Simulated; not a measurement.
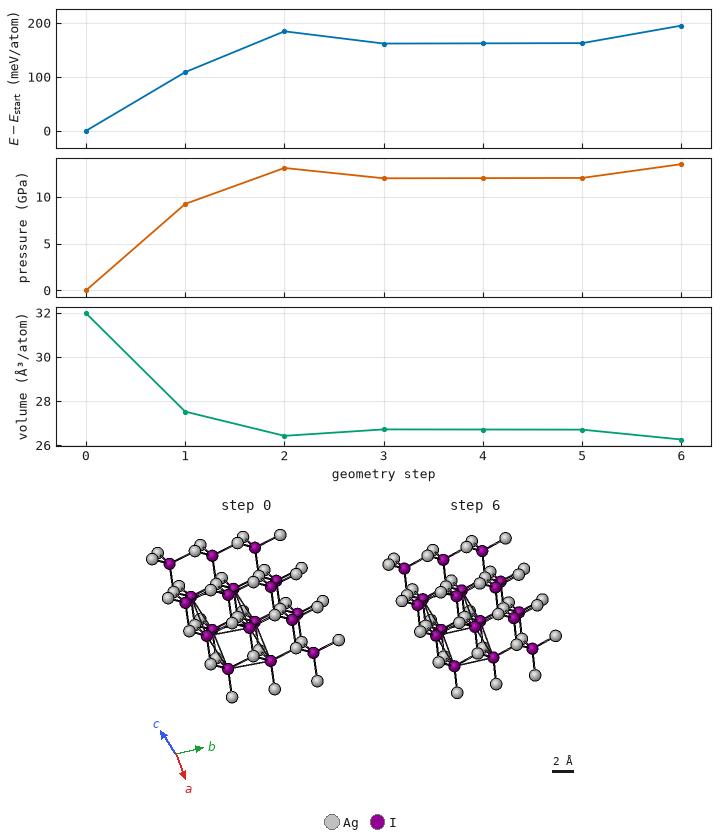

First and last geometry of a relaxation of a crystal of AgI (set up in I-4m2), with the history of the run. The picture is a ball-and-stick view of the cell of the calculation, repeated 1 × 2 × 2 with one cell outlined, seen from a free direction.

Case: relaxed at 12 GPa.

Theory: DFT LDA, scalar-relativistic, plane waves, PAW. Settings: plane-wave cutoff 420 eV; k-point mesh 8 × 8 × 8; occupations fixed; target pressure 12 GPa; no spin polarisation; cell and atoms relaxed; force threshold 0.001 eV/Å; at most 60 steps.

What do the curves and the structures tell?

Answer. The run was cut off at its time limit before it had confirmed the relaxation, so the last structure need not be the relaxed one. After 6 geometry steps the energy has risen by 195 meV per atom. With the target pressure of 12 GPa, the enthalpy E + pV changes by −233 meV per atom. All forces vanish by symmetry, so only the cell relaxes. The pressure goes from 0.00 to 13.50 GPa. No atom moves by more than 0.005 Å relative to the cell. The volume changes by −17.9 %, with a = b = c 4.488 → 4.157 Å (−7.4 %), α 120.0° → 117.5°, β 120.0° → 117.5°, γ 90.1° → 94.3°. Some distances before and after: Ag–I 2.749 → 2.577 Å. Bond angles that change, for instance: I–Ag–I 109.5° → 113.5°, Ag–I–Ag 109.5° → 113.5°. The space group stays I-4m2 (No. 119). The run took of the order of 60 core-seconds on a shared host.
